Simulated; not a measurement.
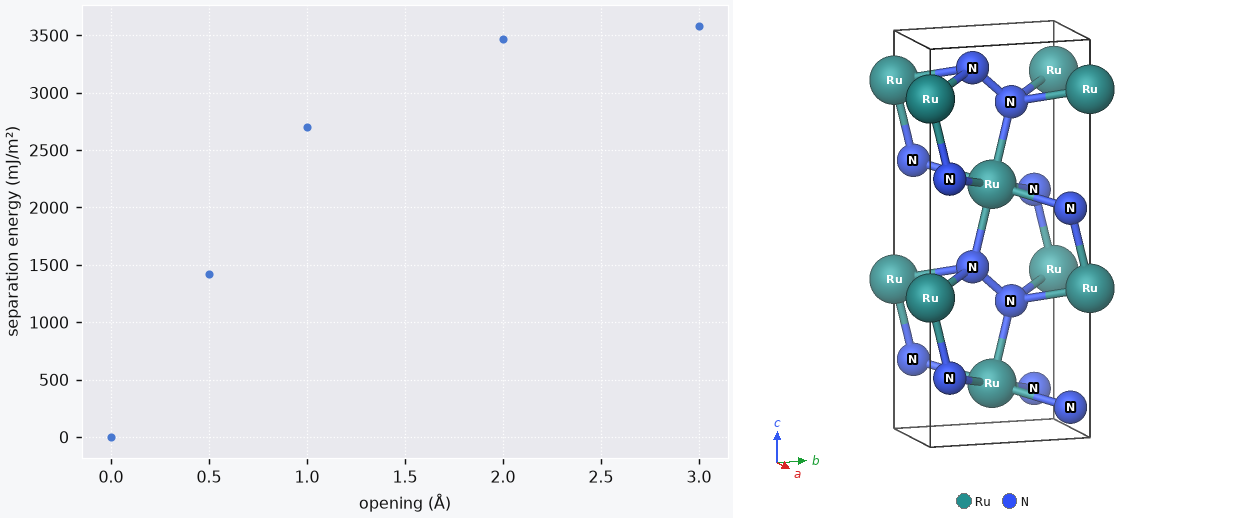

The picture above shows the separation energy against opening for RuN₂, space group Pnnm (No. 58). The cell is drawn beside the plot.

The given structure:
```yaml
crystal:
  lattice:
    - [0.00000, 0.00000, -2.71729]
    - [-4.09456, 0.00000, 0.00000]
    - [0.00000, 9.81627, 0.00000]
  atoms:
    - { symbol: Ru, position: [0.00000, 0.00000, 0.37500] }
    - { symbol: Ru, position: [0.00000, 0.00000, 0.87500] }
    - { symbol: Ru, position: [0.50000, 0.50000, 0.12500] }
    - { symbol: Ru, position: [0.50000, 0.50000, 0.62500] }
    - { symbol: N, position: [0.50000, 0.62173, 0.32926] }
    - { symbol: N, position: [0.50000, 0.62173, 0.82926] }
    - { symbol: N, position: [0.00000, 0.87827, 0.07926] }
    - { symbol: N, position: [0.00000, 0.87827, 0.57926] }
    - { symbol: N, position: [0.50000, 0.37827, 0.92074] }
    - { symbol: N, position: [0.50000, 0.37827, 0.42074] }
    - { symbol: N, position: [0.00000, 0.12173, 0.17074] }
    - { symbol: N, position: [0.00000, 0.12173, 0.67074] }
```

Method: rigid opening of a crystal across a plane by lengthening cell vector c along the normal, one cut a cell, unrelaxed, by plane-wave density functional theory with PAW datasets, free energies less that of the undisturbed cell; scalar-relativistic. Level: PBE, no spin polarisation.

```
          setting                          value
      wave cutoff                         420 eV
           k mesh                        17×11×5
      occupations                       Gaussian
   smearing width                        0.15 eV
          k shift         (0, 0, 0) (mesh steps)
            start                        relaxed
height of the cut  0 (fraction of cell vector c)
```

From this curve and the settings, what does the calculation give for the traction at the same points?

The traction goes from −0.05 GPa at opening 0.0 Å to 0.41 GPa at 3.0 Å, not monotonically, with a high of 34.26 GPa at 0.5 Å.

```csv
opening (Å),traction (GPa)
0.0,-0.05
0.5,34.26
1.0,17.07
2.0,2.48
3.0,0.41
```

Timing: 5 of the runs behind this (PBE single point; inputs of 12 atoms) took 41 to 79 s of wall time each (median 61 s), on 2 threads of Arm Neoverse V1. Launch command: `dft run input.yaml --threads 2 --pin off --max-ram 5120MiB --backend cpu --events-out ev --progress --plain --runs-dir out`. The hosts were shared, so the times are rough. The program was a development build.
